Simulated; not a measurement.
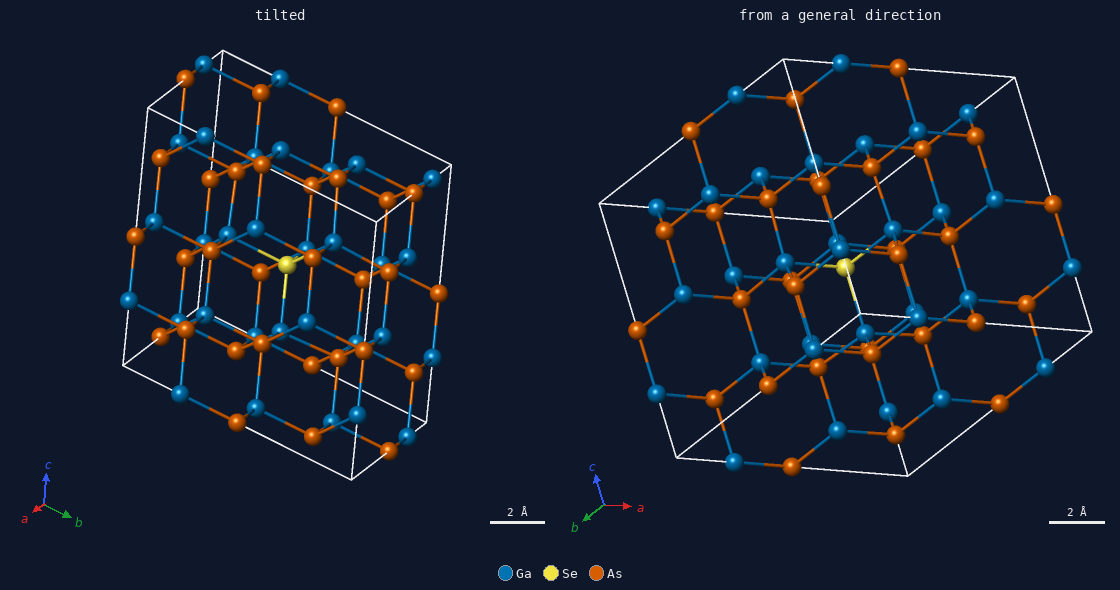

Structure drawing (ball-and-stick), viewed slightly off an axis and from a general direction. The frame is the supercell; atoms at its boundary are shown with their periodic copies. The host is GaAs, in a cell of 32 sites, and the cell carries a charge of +1.

Spot the defect.

Selenium on an arsenic site (a substitutional impurity). It is bonded to four Ga in a tetrahedral arrangement at about 2.5 Å.

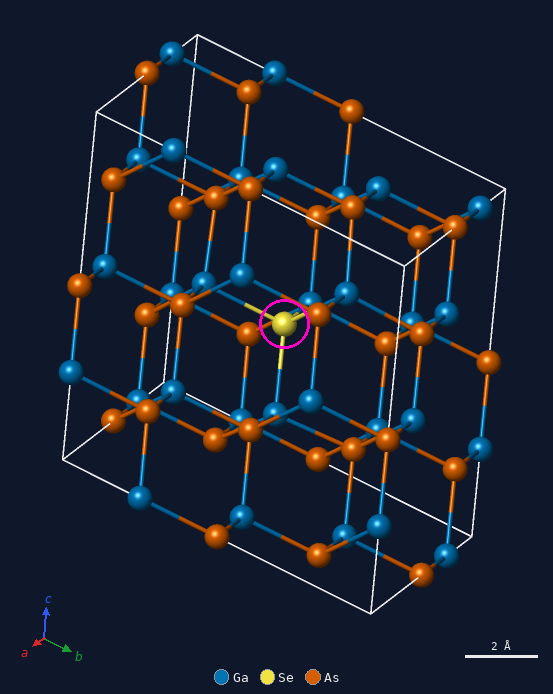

The same cell with a ring at the defect's site.

The atoms were relaxed in the host's cell with the program, DFT PBEsol, scalar-relativistic, plane waves, PAW.

Cost: the PBEsol relaxation behind this (32 atoms in its input) took 8.3 min of wall time on 4 threads of Arm Neoverse V1, with a peak memory of 4.8 GiB. The machine was shared, and the program was a development build.
